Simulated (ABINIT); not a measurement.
## Run report: Ta$_{2}$H, geometry relaxation (part 4 of 4)

The same run, continued: Ta$_{2}$H (C222, 3 atoms in the cell); Kohn-Sham DFT of a periodic cell, PBEsol, PseudoDojo NC SR PBEsol v0.4.1 standard, no spin polarisation (ABINIT 10.8.3); cutoff 979.61 eV, 8×8×4 k-mesh, fermi-dirac of 0.05 eV. The structure derives from a Materials Project entry.

Geometry of the input (Å; fractional positions):
```
1.7205  -2.3715  0.0000
1.7205  2.3715  0.0000
0.0000  0.0000  4.7586
Ta 0.5000  0.0000  0.7354
Ta 0.0000  0.5000  0.2646
H  0.0000  0.0000  0.0000
```

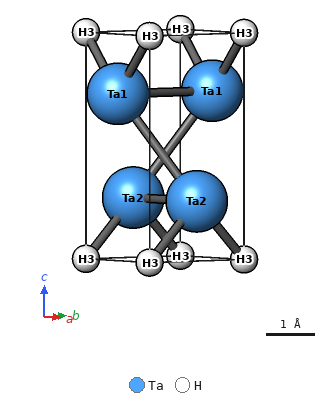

The geometry at step 4 of the log (ball-and-stick view of the cell of the calculation, seen at an oblique angle; atoms are numbered from 1 in the order of the input).

## The program's output, continued
```
--- !ResultsGS
iteration_state: {dtset: 1, itime: 8, icycle: 1, }
comment   : Summary of ground state results
lattice_vectors:
- [  3.1759393,  -4.4677716,   0.0000000, ]
- [  3.1759393,   4.4677716,   0.0000000, ]
- [  0.0000000,   0.0000000,   9.0318078, ]
lattice_lengths: [   5.48157,    5.48157,    9.03181, ]
lattice_angles: [ 90.000,  90.000, 109.185, ] # degrees, (23, 13, 12)
lattice_volume:   2.5631135E+02
convergence: {deltae:  1.052E-12, res2:  1.688E-14, residm:  3.087E-06, diffor: null, }
etotal    :  -1.30759413E+02
entropy   :   0.00000000E+00
fermie    :   4.84516301E-01
cartesian_stress_tensor: # hartree/bohr^3
- [  1.47058302E-07,   0.00000000E+00,   0.00000000E+00, ]
- [  0.00000000E+00,  -1.14103363E-07,   0.00000000E+00, ]
- [  0.00000000E+00,   0.00000000E+00,   2.85307786E-08, ]
pressure_GPa:  -6.0299E-04
xred      :
- [  5.0000E-01,  -3.8823E-17,   7.3660E-01, Ta]
- [ -3.8823E-17,   5.0000E-01,   2.6340E-01, Ta]
- [  0.0000E+00,   0.0000E+00,   9.1446E-22,  H]
cartesian_forces: # hartree/bohr
- [ -0.00000000E+00,  -0.00000000E+00,  -2.95958089E-05, ]
- [ -0.00000000E+00,  -0.00000000E+00,   2.95958089E-05, ]
- [ -0.00000000E+00,  -0.00000000E+00,  -0.00000000E+00, ]
force_length_stats: {min:   0.00000000E+00, max:   2.95958089E-05, mean:   1.97305393E-05, }
...

 Integrated electronic density in atomic spheres:
 ------------------------------------------------
 Atom  Sphere_radius  Integrated_density
    1        2.00000          9.25445250
    2        2.00000          9.25445250
    3        2.00000          2.08812228

---OUTPUT-----------------------------------------------------------------------

 Cartesian coordinates (xcart) [bohr]
  1.58796965991141E+00 -2.23388578601211E+00  6.65287014657922E+00
  1.58796965991141E+00  2.23388578601211E+00  2.37893764726775E+00
  0.00000000000000E+00  0.00000000000000E+00  8.25919750864686E-21
 Reduced coordinates (xred)
  5.00000000000000E-01 -3.88228709545531E-17  7.36604486990032E-01
 -3.88228709545531E-17  5.00000000000000E-01  2.63395513009968E-01
  0.00000000000000E+00  0.00000000000000E+00  9.14456739687655E-22
 Cartesian forces (fcart) [Ha/bohr]; max,rms= 2.95958E-05 1.39516E-05 (free atoms)
 -0.00000000000000E+00 -0.00000000000000E+00 -2.95958089462540E-05
 -0.00000000000000E+00 -0.00000000000000E+00  2.95958089462540E-05
 -0.00000000000000E+00 -0.00000000000000E+00 -0.00000000000000E+00
 Gradient of E wrt nuclear positions in reduced coordinates (gred)
  0.00000000000000E+00  0.00000000000000E+00  2.67303657905983E-04
 -0.00000000000000E+00  0.00000000000000E+00 -2.67303657905983E-04
  0.00000000000000E+00  0.00000000000000E+00  0.00000000000000E+00
 Scale of Primitive Cell (acell) [bohr]
  5.48156669055339E+00  5.48156669055339E+00  9.03180779384698E+00
 Real space primitive translations (rprimd) [bohr]
  3.17593931982281E+00 -4.46777157202423E+00  0.00000000000000E+00
  3.17593931982281E+00  4.46777157202423E+00  0.00000000000000E+00
  0.00000000000000E+00  0.00000000000000E+00  9.03180779384698E+00
 Unitary Cell Volume (ucvol) [Bohr^3]=  2.56311350537511E+02
 Angles (23,13,12)= [degrees]
  9.00000000000000E+01  9.00000000000000E+01  1.09185356893889E+02
 Lengths [Bohr]
  5.48156669055339E+00  5.48156669055339E+00  9.03180779384698E+00
 Stress tensor in cartesian coordinates (strten) [Ha/bohr^3]
  1.47058302264746E-07  0.00000000000000E+00  0.00000000000000E+00
  0.00000000000000E+00 -1.14103363157286E-07  0.00000000000000E+00
  0.00000000000000E+00  0.00000000000000E+00  2.85307786077049E-08
 Total energy (etotal) [Ha]= -1.30759413331960E+02

 Difference of energy with previous step (new-old):
           Absolute (Ha)=-3.11917E-09
           Relative     =-2.38543E-11

--- Iteration: ( 9/50) Internal Cycle: (1/1)
--------------------------------------------------------------------------------

---SELF-CONSISTENT-FIELD CONVERGENCE--------------------------------------------

--- !BeginCycle
iteration_state: {dtset: 1, itime: 9, icycle: 1, }
solver: {iscf: 7, nstep: 80, nline: 4, wfoptalg: 0, }
tolerances: {tolvrs: 1.00E-12, }
...

     iter   Etot(hartree)      deltaE(h)  residm     vres2
 ETOT  1  -130.75941328063    -1.308E+02 2.542E-06 9.449E-04
 ETOT  2  -130.75941333207    -5.145E-08 2.200E-06 6.784E-05
 ETOT  3  -130.75941333625    -4.181E-09 2.135E-06 3.078E-07
 ETOT  4  -130.75941333628    -2.848E-11 1.875E-06 8.671E-10
 ETOT  5  -130.75941333628     7.390E-13 1.836E-06 1.667E-11
 ETOT  6  -130.75941333628    -1.450E-12 1.602E-06 1.439E-13

 At SCF step    6       vres2   =  1.44E-13 < tolvrs=  1.00E-12 =>converged.

 Cartesian components of stress tensor (hartree/bohr^3)
  sigma(1 1)=  1.46074088E-08  sigma(3 2)=  0.00000000E+00
  sigma(2 2)= -1.30661613E-08  sigma(3 1)=  0.00000000E+00
  sigma(3 3)= -4.94921267E-10  sigma(2 1)=  0.00000000E+00

--- !ResultsGS
iteration_state: {dtset: 1, itime: 9, icycle: 1, }
comment   : Summary of ground state results
lattice_vectors:
- [  3.1758935,  -4.4678440,   0.0000000, ]
- [  3.1758935,   4.4678440,   0.0000000, ]
- [  0.0000000,   0.0000000,   9.0317879, ]
lattice_lengths: [   5.48160,    5.48160,    9.03179, ]
lattice_angles: [ 90.000,  90.000, 109.187, ] # degrees, (23, 13, 12)
lattice_volume:   2.5631124E+02
convergence: {deltae: -1.450E-12, res2:  1.439E-13, residm:  1.602E-06, diffor: null, }
etotal    :  -1.30759413E+02
entropy   :   0.00000000E+00
fermie    :   4.84520739E-01
cartesian_stress_tensor: # hartree/bohr^3
- [  1.46074088E-08,   0.00000000E+00,   0.00000000E+00, ]
- [  0.00000000E+00,  -1.30661613E-08,   0.00000000E+00, ]
- [  0.00000000E+00,   0.00000000E+00,  -4.94921267E-10, ]
pressure_GPa:  -1.0261E-05
xred      :
- [  5.0000E-01,  -3.8823E-17,   7.3659E-01, Ta]
- [ -3.8823E-17,   5.0000E-01,   2.6341E-01, Ta]
- [  0.0000E+00,   0.0000E+00,   1.0205E-21,  H]
cartesian_forces: # hartree/bohr
- [ -0.00000000E+00,  -0.00000000E+00,   9.04397229E-08, ]
- [ -0.00000000E+00,  -0.00000000E+00,  -9.04397229E-08, ]
- [ -0.00000000E+00,  -0.00000000E+00,  -0.00000000E+00, ]
force_length_stats: {min:   0.00000000E+00, max:   9.04397229E-08, mean:   6.02931486E-08, }
...

 Integrated electronic density in atomic spheres:
 ------------------------------------------------
 Atom  Sphere_radius  Integrated_density
    1        2.00000          9.25445765
    2        2.00000          9.25445765
    3        2.00000          2.08795205

---OUTPUT-----------------------------------------------------------------------

 Cartesian coordinates (xcart) [bohr]
  1.58794674564533E+00 -2.23392202001318E+00  6.65272849033443E+00
  1.58794674564533E+00  2.23392202001318E+00  2.37905939998573E+00
  0.00000000000000E+00  0.00000000000000E+00  9.21651991789708E-21
 Reduced coordinates (xred)
  5.00000000000000E-01 -3.88228709545531E-17  7.36590426073281E-01
 -3.88228709545531E-17  5.00000000000000E-01  2.63409573926719E-01
  0.00000000000000E+00  0.00000000000000E+00  1.02045353919072E-21
 Cartesian forces (fcart) [Ha/bohr]; max,rms= 9.04397E-08 4.26337E-08 (free atoms)
 -0.00000000000000E+00 -0.00000000000000E+00  9.04397228697528E-08
 -0.00000000000000E+00 -0.00000000000000E+00 -9.04397228697528E-08
 -0.00000000000000E+00 -0.00000000000000E+00 -0.00000000000000E+00
 Gradient of E wrt nuclear positions in reduced coordinates (gred)
 -0.00000000000000E+00  0.00000000000000E+00 -8.16832393818944E-07
  0.00000000000000E+00  0.00000000000000E+00  8.16832393818944E-07
  0.00000000000000E+00  0.00000000000000E+00  0.00000000000000E+00
 Scale of Primitive Cell (acell) [bohr]
  5.48159920406640E+00  5.48159920406640E+00  9.03178789032016E+00
 Real space primitive translations (rprimd) [bohr]
  3.17589349129067E+00 -4.46784404002636E+00  0.00000000000000E+00
  3.17589349129067E+00  4.46784404002636E+00  0.00000000000000E+00
  0.00000000000000E+00  0.00000000000000E+00  9.03178789032016E+00
 Unitary Cell Volume (ucvol) [Bohr^3]=  2.56311244501596E+02
 Angles (23,13,12)= [degrees]
  9.00000000000000E+01  9.00000000000000E+01  1.09187015470123E+02
 Lengths [Bohr]
  5.48159920406640E+00  5.48159920406640E+00  9.03178789032016E+00
 Stress tensor in cartesian coordinates (strten) [Ha/bohr^3]
  1.46074088346049E-08  0.00000000000000E+00  0.00000000000000E+00
  0.00000000000000E+00 -1.30661613403915E-08  0.00000000000000E+00
  0.00000000000000E+00  0.00000000000000E+00 -4.94921267163440E-10
 Total energy (etotal) [Ha]= -1.30759413336284E+02

 Difference of energy with previous step (new-old):
           Absolute (Ha)=-4.32377E-09
           Relative     =-3.30666E-11

 At Broyd/MD step   9, gradients are converged :
  max grad (force/stress) = 1.4607E-06 < tolmxf= 2.0000E-05 ha/bohr (free atoms)

================================================================================

 ----iterations are completed or convergence reached----

 Mean square residual over all n,k,spin=   19.525E-10; max=  16.023E-07
 reduced coordinates (array xred) for    3 atoms
       0.500000000000     -0.000000000000      0.736590426073
      -0.000000000000      0.500000000000      0.263409573927
       0.000000000000      0.000000000000      0.000000000000
 rms dE/dt=  3.8506E-07; max dE/dt=  8.1683E-07; dE/dt below (all hartree)
    1       0.000000000000      0.000000000000     -0.000000816832
    2       0.000000000000      0.000000000000      0.000000816832
    3       0.000000000000      0.000000000000      0.000000000000

 cartesian coordinates (angstrom) at end:
    1      0.84030522935302    -1.18214062312339     3.52047230502177
    2      0.84030522935302     1.18214062312339     1.25894401700293
    3      0.00000000000000     0.00000000000000     0.00000000000000

 cartesian forces (hartree/bohr) at end:
    1     -0.00000000000000    -0.00000000000000     0.00000009043972
    2     -0.00000000000000    -0.00000000000000    -0.00000009043972
    3     -0.00000000000000    -0.00000000000000    -0.00000000000000
 frms,max,avg= 4.2633694E-08 9.0439723E-08   0.000E+00  0.000E+00  0.000E+00 h/b

 cartesian forces (eV/Angstrom) at end:
    1     -0.00000000000000    -0.00000000000000     0.00000465059754
    2     -0.00000000000000    -0.00000000000000    -0.00000465059754
    3     -0.00000000000000    -0.00000000000000    -0.00000000000000
 frms,max,avg= 2.1923127E-06 4.6505975E-06   0.000E+00  0.000E+00  0.000E+00 e/A
 length scales=  5.481599204066  5.481599204066  9.031787890320 bohr
              =  2.900737376128  2.900737376128  4.779416322025 angstroms
 Fermi (or HOMO) energy (hartree) =   0.48452   Average Vxc (hartree)=  -0.48506
 Eigenvalues (hartree) for nkpt=  63  k points:
 kpt#   1, nband= 18, wtk=  0.00391, kpt=  0.0000  0.0000  0.0000 (reduced coord)
  -1.99104   -1.98742   -0.78088   -0.75321   -0.74230   -0.74208   -0.74108   -0.73994
   0.12355    0.31635    0.37247    0.46002    0.49416    0.49685    0.50845    0.60256
   0.61041    0.61538
      occupation numbers for kpt#   1
   2.00000    2.00000    2.00000    2.00000    2.00000    2.00000    2.00000    2.00000
   2.00000    2.00000    2.00000    2.00000    0.01049    0.00244    0.00000    0.00000
   0.00000    0.00000
 prteigrs : prtvol=0 or 1, do not print more k-points.

--- !EnergyTerms
iteration_state     : {dtset: 1, itime: 9, icycle: 1, }
comment             : Components of total free energy in Hartree
kinetic             :  3.49140102839862E+01
hartree             :  1.49973762769557E+01
xc                  : -2.97952204155890E+01
Ewald energy        : -9.85428250593609E+01
psp_core            :  4.61091586577620E+00
local_psp           : -6.59404488032036E+01
non_local_psp       :  8.99728428802385E+00
internal            : -1.30758907563411E+02
'-kT*entropy'       : -5.05772872562179E-04
total_energy        : -1.30759413336284E+02
total_energy_eV     : -3.55814490159150E+03
band_energy         : -1.29200934848155E+01
...

 rms coord change=  5.4692E-04   atom, delta coord (reduced):
     1        0.000000000000      0.000000000000      0.001160196073
     2        0.000000000000      0.000000000000     -0.001160196073
     3        0.000000000000      0.000000000000      0.000000000000

 Cartesian components of stress tensor (hartree/bohr^3)
  sigma(1 1)=  1.46074088E-08  sigma(3 2)=  0.00000000E+00
  sigma(2 2)= -1.30661613E-08  sigma(3 1)=  0.00000000E+00
  sigma(3 3)= -4.94921267E-10  sigma(2 1)=  0.00000000E+00

-Cartesian components of stress tensor (GPa)         [Pressure= -1.0261E-05 GPa]
- sigma(1 1)=  4.29764805E-04  sigma(3 2)=  0.00000000E+00
- sigma(2 2)= -3.84419739E-04  sigma(3 1)=  0.00000000E+00
- sigma(3 3)= -1.45610864E-05  sigma(2 1)=  0.00000000E+00

== END DATASET(S) ==============================================================
================================================================================

 -outvars: echo values of variables after computation  --------
            acell      5.4815992041E+00  5.4815992041E+00  9.0317878903E+00 Bohr
           etotal     -1.3075941334E+02
            fcart     -0.0000000000E+00 -0.0000000000E+00  9.0439722870E-08
                      -0.0000000000E+00 -0.0000000000E+00 -9.0439722870E-08
                      -0.0000000000E+00 -0.0000000000E+00 -0.0000000000E+00
            rprim      5.7937353189E-01 -8.1506215134E-01  0.0000000000E+00
                       5.7937353189E-01  8.1506215134E-01  0.0000000000E+00
                       0.0000000000E+00  0.0000000000E+00  1.0000000000E+00
           strten      1.4607408835E-08 -1.3066161340E-08 -4.9492126716E-10
                       0.0000000000E+00  0.0000000000E+00  0.0000000000E+00
           xangst      8.4030522935E-01 -1.1821406231E+00  3.5204723050E+00
                       8.4030522935E-01  1.1821406231E+00  1.2589440170E+00
                       0.0000000000E+00  0.0000000000E+00  4.8771723011E-21
             xred      5.0000000000E-01 -3.8822870955E-17  7.3659042607E-01
                      -3.8822870955E-17  5.0000000000E-01  2.6340957393E-01
                       0.0000000000E+00  0.0000000000E+00  1.0204535392E-21
 Calculation completed.
```

## Trajectory as extended XYZ (Å, eV, eV/Å), 9 frames, from step=0 to step=8
```
3
Lattice="1.7205 -2.3715 0.0000 1.7205 2.3715 0.0000 0.0000 0.0000 4.7586" Properties=species:S:1:pos:R:3:forces:R:3 step=0 energy=-3558.12792
Ta    0.8602   -1.1857    3.4996    0.0000   0.0000   0.0554
Ta    0.8602    1.1857    1.2590    0.0000   0.0000  -0.0554
H     0.0000    0.0000    0.0000    0.0000   0.0000   0.0000
3
Lattice="1.7103 -2.3631 0.0000 1.7103 2.3631 0.0000 0.0000 0.0000 4.7462" Properties=species:S:1:pos:R:3:forces:R:3 step=1 energy=-3558.13742
Ta    0.8552   -1.1815    3.4911    0.0000   0.0000   0.0651
Ta    0.8552    1.1815    1.2551    0.0000   0.0000  -0.0651
H     0.0000    0.0000    0.0000    0.0000   0.0000   0.0000
3
Lattice="1.6980 -2.3574 0.0000 1.6980 2.3574 0.0000 0.0000 0.0000 4.7431" Properties=species:S:1:pos:R:3:forces:R:3 step=2 energy=-3558.14145
Ta    0.8490   -1.1787    3.4901    0.0000   0.0000   0.0597
Ta    0.8490    1.1787    1.2530    0.0000   0.0000  -0.0597
H     0.0000    0.0000    0.0000    0.0000   0.0000   0.0000
3
Lattice="1.6918 -2.3577 0.0000 1.6918 2.3577 0.0000 0.0000 0.0000 4.7504" Properties=species:S:1:pos:R:3:forces:R:3 step=3 energy=-3558.14288
Ta    0.8459   -1.1789    3.4966    0.0000   0.0000   0.0446
Ta    0.8459    1.1789    1.2539    0.0000   0.0000  -0.0446
H     0.0000    0.0000    0.0000    0.0000   0.0000   0.0000
3
Lattice="1.6800 -2.3620 0.0000 1.6800 2.3620 0.0000 0.0000 0.0000 4.7740" Properties=species:S:1:pos:R:3:forces:R:3 step=4 energy=-3558.14473
Ta    0.8400   -1.1810    3.5165    0.0000   0.0000   0.0036
Ta    0.8400    1.1810    1.2576    0.0000   0.0000  -0.0036
H     0.0000    0.0000    0.0000    0.0000   0.0000   0.0000
3
Lattice="1.6800 -2.3637 0.0000 1.6800 2.3637 0.0000 0.0000 0.0000 4.7787" Properties=species:S:1:pos:R:3:forces:R:3 step=5 energy=-3558.14489
Ta    0.8400   -1.1819    3.5201    0.0000   0.0000  -0.0022
Ta    0.8400    1.1819    1.2586    0.0000   0.0000   0.0022
H     0.0000    0.0000    0.0000    0.0000   0.0000   0.0000
3
Lattice="1.6806 -2.3642 0.0000 1.6806 2.3642 0.0000 0.0000 0.0000 4.7794" Properties=species:S:1:pos:R:3:forces:R:3 step=6 energy=-3558.14490
Ta    0.8403   -1.1821    3.5206    0.0000   0.0000  -0.0020
Ta    0.8403    1.1821    1.2589    0.0000   0.0000   0.0020
H     0.0000    0.0000    0.0000    0.0000   0.0000   0.0000
3
Lattice="1.6806 -2.3642 0.0000 1.6806 2.3642 0.0000 0.0000 0.0000 4.7794" Properties=species:S:1:pos:R:3:forces:R:3 step=7 energy=-3558.14490
Ta    0.8403   -1.1821    3.5205    0.0000   0.0000  -0.0015
Ta    0.8403    1.1821    1.2589    0.0000   0.0000   0.0015
H     0.0000    0.0000    0.0000    0.0000   0.0000   0.0000
3
Lattice="1.6806 -2.3643 0.0000 1.6806 2.3643 0.0000 0.0000 0.0000 4.7794" Properties=species:S:1:pos:R:3:forces:R:3 step=8 energy=-3558.14490
Ta    0.8403   -1.1821    3.5205    0.0000   0.0000   0.0000
Ta    0.8403    1.1821    1.2589    0.0000   0.0000   0.0000
H     0.0000    0.0000    0.0000    0.0000   0.0000   0.0000
```

## Results in brief

| quantity | value |
| --- | --- |
| outcome | converged |
| space group (tolerance 0.01 Å) | C222 (21) |
| electrons treated | 27 |
| free energy | −3558.1449 eV |
| Fermi energy | 13.184 eV |
| gap on the k-point mesh | none (metallic) |
| pressure | 0.00 GPa |
| final volume | 37.98 Å³ |
| largest force (length of the vector) at the end | under 0.001 eV/Å |
| final cell | a = 2.901 Å, b = 2.901 Å, c = 4.779 Å, α = 90.00°, β = 90.00°, γ = 109.19° |
| hardware | 1 thread of AMD EPYC (Zen 5), 32 GiB of memory available, shared host |
| wall time | 8.6 min |
| peak memory | 0.14 GiB |

Spin–orbit coupling is left out, which matters for Ta.
